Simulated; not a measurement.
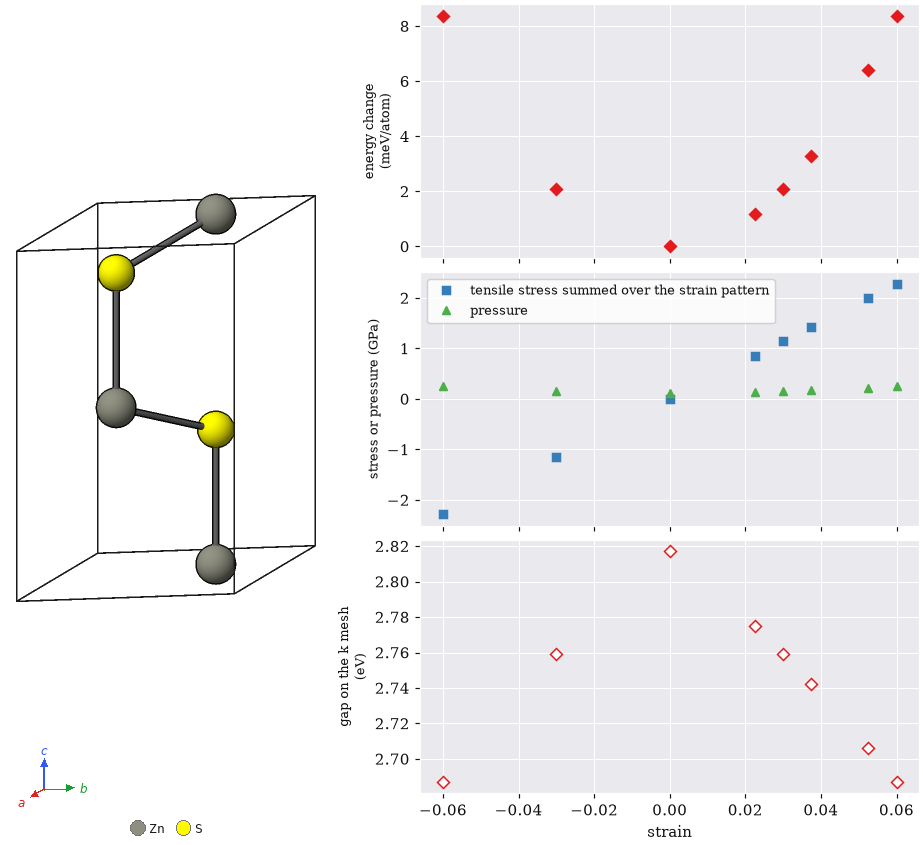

Plotted: energy change, tensile stress summed over the strain pattern, pressure and gap on the k mesh against strain for ZnS, space group P6_3mc (No. 186). The cell is drawn beside the plot.

Structure:
```yaml
crystal:
  lattice:
    - [3.81100, 0.00000, 0.00000]
    - [-1.90550, 3.30042, 0.00000]
    - [0.00000, 0.00000, 6.23400]
  atoms:
    - { symbol: Zn, position: [0.33333, 0.66667, 0.00000] }
    - { symbol: Zn, position: [0.66667, 0.33333, 0.50000] }
    - { symbol: S, position: [0.33333, 0.66667, 0.38500] }
    - { symbol: S, position: [0.66667, 0.33333, 0.88500] }
```

Method: homogeneous strain of a crystal along one Voigt pattern with engineering shear, fractional coordinates fixed, by plane-wave density functional theory with PAW datasets, free energies less that of the undisturbed cell, pressure positive in compression; scalar-relativistic. Level: r2SCAN, no spin polarisation.

wave cutoff 500 eV; k mesh 6×6×4; occupations Gaussian; smearing width 0.05 eV; k shift (0, 0, 0) (mesh steps); start as given; strain pattern (0, 0, 0, 0, 1, 0) (xx yy zz yz xz xy with engineering shear).

The points at strain −0.045, −0.015, 0.03 and 0.06 follow from computed ones by symmetry.

The points at strain −0.0450, −0.0150, 0.0075, 0.0150 and 0.0450 are left out of the plot. What values does the calculation give there?

```json
{"strain": "-0.0450", "energy change (meV/atom)": "4.71", "tensile stress summed over the strain pattern (GPa)": "-1.714", "pressure (GPa)": "0.196", "gap on the k mesh (eV)": "2.724"}
{"strain": "-0.0150", "energy change (meV/atom)": "0.52", "tensile stress summed over the strain pattern (GPa)": "-0.572", "pressure (GPa)": "0.134", "gap on the k mesh (eV)": "2.791"}
{"strain": "0.0075", "energy change (meV/atom)": "0.13", "tensile stress summed over the strain pattern (GPa)": "0.286", "pressure (GPa)": "0.129", "gap on the k mesh (eV)": "2.806"}
{"strain": "0.0150", "energy change (meV/atom)": "0.52", "tensile stress summed over the strain pattern (GPa)": "0.572", "pressure (GPa)": "0.134", "gap on the k mesh (eV)": "2.791"}
{"strain": "0.0450", "energy change (meV/atom)": "4.71", "tensile stress summed over the strain pattern (GPa)": "1.714", "pressure (GPa)": "0.196", "gap on the k mesh (eV)": "2.724"}
```

Note: reference crystal is not relaxed.

Cost: 9 of the runs behind this (r2SCAN single point; inputs of 4 atoms) took 9.6 to 21 s of wall time each (median 17 s), on one thread of Arm Neoverse V2. Launch command: `dft run input.yaml --threads 1 --pin off --max-ram 2560MiB --backend cpu --events-out ev --progress --plain --runs-dir out`. The hosts were shared with other jobs. The program was a development build.
